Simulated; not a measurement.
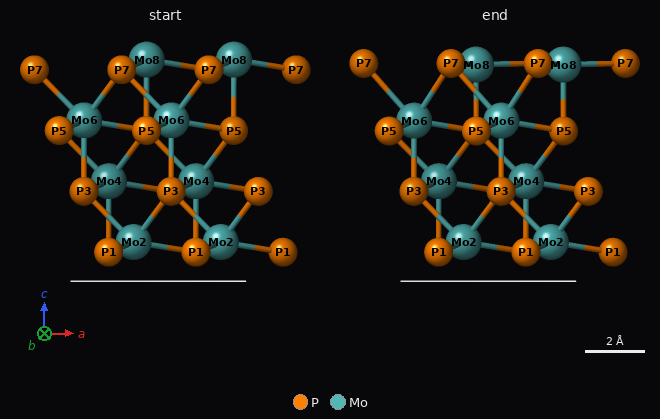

The structure of a slab of composition MoP (cut from the P-6m2 phase) before (left) and after (right) a constrained relaxation, at one scale.

The picture is a ball-and-stick view of the 2 × 2 repeat of the cell, outlined in the plane, without the vacuum, seen along the b axis.

Case: clean slab, lower half held. The slab is the (1 0 1) face of MoP. 4 atoms are held fixed.

These are results of DFT PBEsol, scalar-relativistic, plane waves, PAW, not measurements. (plane-wave cutoff 420 eV; k-point mesh 10 × 7 × 1; occupations gaussian; smearing width 0.1 eV; no spin polarisation; dipole correction; atoms relaxed in a fixed cell; force threshold 0.03 eV/Å; at most 70 steps)

What changed between the two?

Answer. After 4 geometry steps the energy has fallen by 0.297 eV per cell of the calculation. The largest force component left free by the constraints goes from 2.1 to 0.015 eV/Å. The largest move is that of P7, 0.22 Å at 17° to the normal (+c side). Largest moves by element: P 0.22 Å, Mo 0.18 Å. The cell stays as it was. Among the contacts that change: Mo6–P7 2.438 → 2.617 Å, P5–Mo8 2.438 → 2.285 Å, Mo6–Mo8 3.206 → 3.065 Å, P7–Mo8 2.438 → 2.412 Å. Bond angles that change, for instance: P5–Mo8–P7 81.2° → 91.7°, Mo6–P7–Mo8 135.4° → 125.5°, P5–Mo8–P7 82.2° → 90.3°.

Time and hardware: a run of the PBEsol relaxation behind this (8 atoms in its input) took 1.9 min of wall time on 2 threads of Arm Neoverse V2, with a peak memory of 0.74 GiB. The command was `dft run input.yaml --threads 2 --pin off --max-ram 5120MiB --backend cpu --events-out ev --progress --plain --runs-dir out`. The host was shared, and the program was a development build.
